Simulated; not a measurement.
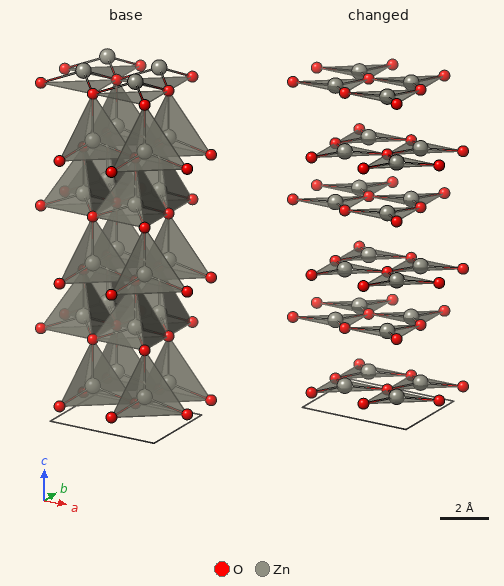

Left: a (0 0 1) slab of ZnO as cut from the relaxed bulk. Right: the same structure after one change, at the same scale. A polyhedral model of the 2 × 2 repeat of the cell, outlined in the plane, without the vacuum, seen slightly off an axis.

These are results of an electronic-structure code, DFT PBE, scalar-relativistic, plane waves, PAW, not measurements. Settings: plane-wave cutoff 420 eV; occupations gaussian; no spin polarisation. The k-mesh is chosen for each cell (12×12×6, 9×9×1). Smearing widths differ between the runs.

The atoms of the slab are relaxed at the bulk's in-plane cell.

And its effect?

The surface energy (mean of the two faces) falls from 1.85 to 1.34 J/m². The top spacing, between the Zn and O planes, goes from 0.64 to -0.05 Å (−107.4 %), the bottom one (O to Zn) from 0.64 to 0.05 Å (−92.1 %). The cell doesn't change. The largest move relative to the structure's centre is that of a Zn atom, 0.65 Å along the normal (−c). Largest moves by element: Zn 0.65 Å, O 0.59 Å. Near-neighbour distances before and after: O–Zn 2.000 → 1.893 to 2.549 Å.

Wall-clock times, where recorded: PBE single point (2 runs, 4 to 12 atoms), 1 to 33 s each on 1 to 8 threads; PBE relaxation (12 atoms), 8.4 min on one thread. They ran on AMD EPYC 9R45 (Zen 5) or Arm Neoverse V2. The times give a sense of scale, and aren't a controlled comparison. The hosts were shared, and the program was a development build.
